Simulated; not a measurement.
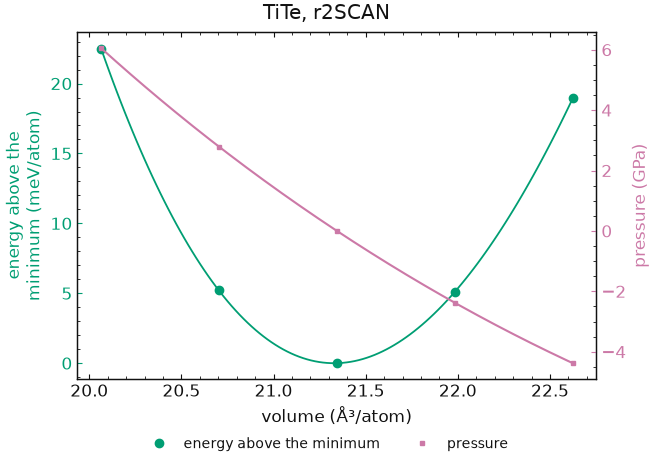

Computed with an electronic-structure code: third-order Birch-Murnaghan fit to density functional energies at scaled volumes of the given relaxed cell, shape and atoms relaxed at each volume (as far as symmetry leaves them free); energies count from the fitted minimum; plane waves with PAW datasets, Γ-centred k mesh. Level: r2SCAN, no spin polarisation.

wave cutoff 500 eV; k mesh 12×12×8; occupations Gaussian; smearing width 0.1 eV.

Cell as given: a = 3.707 Å, b = 3.707 Å, c = 7.175 Å, α = 90.00°, β = 90.00°, γ = 120.00°; 4 atoms.

Figure. Energy above the minimum and pressure against volume for TiTe, space group P6_3/mmc (No. 194).

A third-order Birch–Murnaghan fit gives V0 = 21.33 Å³/atom, B0 = 86 GPa and B′ = 4.5. The energy above the minimum is 22.5 meV/atom at volume 20.063 Å³/atom and 19.0 meV/atom at 22.624 Å³/atom; the lowest computed point is at volume 21.344 Å³/atom (0.0 meV/atom), and no other minimum shows among the points. The pressure falls from 6.06 GPa at volume 20.063 Å³/atom to −4.38 GPa at 22.624 Å³/atom, and changes sign near 21.34 Å³/atom. The solid is metallic at every point.

Wall-clock times with 4 atoms in the input, where recorded: r2SCAN fixed-volume relaxation (4 runs), 2.4 to 2.9 min each; r2SCAN cell relaxation, 4.7 min. They ran on one thread of Arm Neoverse V1. This isn't a like-for-like benchmark. The hosts were shared with other jobs. The program was a development build.
